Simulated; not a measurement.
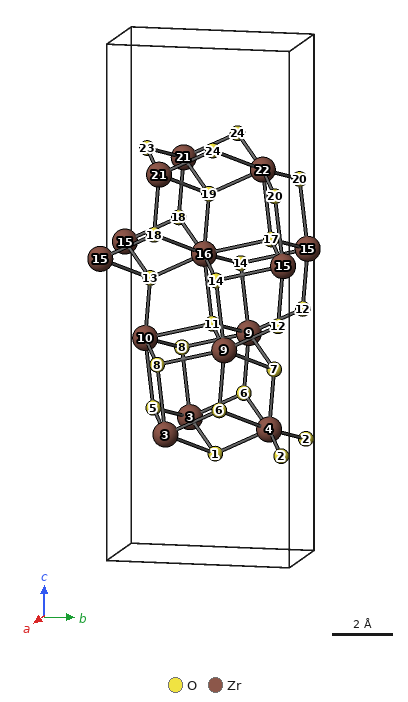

*The input geometry (ball-and-stick view of the cell of the calculation, with the vacuum cut short, seen slightly off an axis; atoms are numbered from 1 in the order of the input). An atom can appear more than once, as a periodic image.*

## Run report: ZrO2 (charge +1), single-point calculation

The run: single-point calculation of ZrO2 (slab, 24 atoms in the cell, total charge +1). Method and program: DFT r2SCAN, scalar-relativistic, plane waves, PAW.

The structure derives from an entry of the Crystallography Open Database. It belongs to a series of runs on one base structure; here: total charge: 1.

**Input file**
```yaml
crystal:
  lattice:
    - [3.6014526624, 0.0, 0.0]
    - [0.0, 6.3485152547, 0.0]
    - [0.0, 0.0, 25.6962258632]
  atoms:
    - { symbol: O, position: [0.5, 0.5274600944, 0.2918716562] }
    - { symbol: O, position: [0.0, 0.9552677448, 0.3041581112] }
    - { symbol: Zr, position: [0.0, 0.3218185595, 0.3268699003] }
    - { symbol: Zr, position: [0.5, 0.8218185595, 0.3268699003] }
    - { symbol: O, position: [0.5, 0.1883693742, 0.3495816894] }
    - { symbol: O, position: [0.0, 0.6161770246, 0.3618681445] }
    - { symbol: O, position: [0.5, 0.8492786539, 0.4072917226] }
    - { symbol: O, position: [0.0, 0.2770863044, 0.4195781777] }
    - { symbol: Zr, position: [0.0, 0.643637119, 0.4422899668] }
    - { symbol: Zr, position: [0.5, 0.143637119, 0.4422899668] }
    - { symbol: O, position: [0.5, 0.5101879337, 0.4650017559] }
    - { symbol: O, position: [0.0, 0.9379955841, 0.4772882109] }
    - { symbol: O, position: [0.5, 0.1710972135, 0.5227117891] }
    - { symbol: O, position: [0.0, 0.5989048639, 0.5349982441] }
    - { symbol: Zr, position: [0.0, 0.9654556785, 0.5577100332] }
    - { symbol: Zr, position: [0.5, 0.4654556785, 0.5577100332] }
    - { symbol: O, position: [0.5, 0.8320064932, 0.5804218223] }
    - { symbol: O, position: [0.0, 0.2598141436, 0.5927082774] }
    - { symbol: O, position: [0.5, 0.492915773, 0.6381318555] }
    - { symbol: O, position: [0.0, 0.9207234234, 0.6504183106] }
    - { symbol: Zr, position: [0.0, 0.2872742381, 0.6731300997] }
    - { symbol: Zr, position: [0.5, 0.7872742381, 0.6731300997] }
    - { symbol: O, position: [0.5, 0.1538250527, 0.6958418888] }
    - { symbol: O, position: [0.0, 0.5816327031, 0.7081283438] }
total_charge: 1
basis:
  ecutwfc: 500
kpoints:
  mp_grid: { grid: [7, 4, 1] }
hamiltonian:
  xc: r2scan
scf:
  occupations: { method: gaussian, width: 0.05 }
  max_iter: 77
output:
  forces: true
  stress: true
  eigenvalues: true
efield:
  axis: 3
  dipole_correction: true
  ramp_width: 0.04
```

Machine: 2 threads of Intel Xeon (Granite Rapids), 32 GiB of memory available, shared host.

Launch command:
```bash
dft run input.yaml --threads 2 --pin off --max-ram 5120MiB --backend cpu --events-out ev --progress --plain --runs-dir out
```

**Log**
```
Error: efield: with total_charge ≠ 0 without external_charges — the saw-weighted dipole of a charged cell depends on the ramp position (the isolated-slab reference a dipole correction restores does not exist for a charged slab), so the field energy is ill-defined under the jellium convention; neutralise the cell or drop the efield: block, which crystal.periodic lets a charged slab do
```

**What the run reported**

- outcome: refused by the program

**What went wrong**

The program refused the input: “efield: with total_charge ≠ 0 without external_charges — the saw-weighted dipole of a charged cell depends on the ramp position (the isolated-slab reference a dipole correction restores does not exist for a charged slab), so the field energy is ill-defined under the jellium convention …”

Timing: the r2SCAN single point behind this (24 atoms in its input) lasted 0.02 s of wall time on 2 threads of Intel Xeon 6975P-C (Granite Rapids). The machine was shared, so the time is rough. The program was a development build.
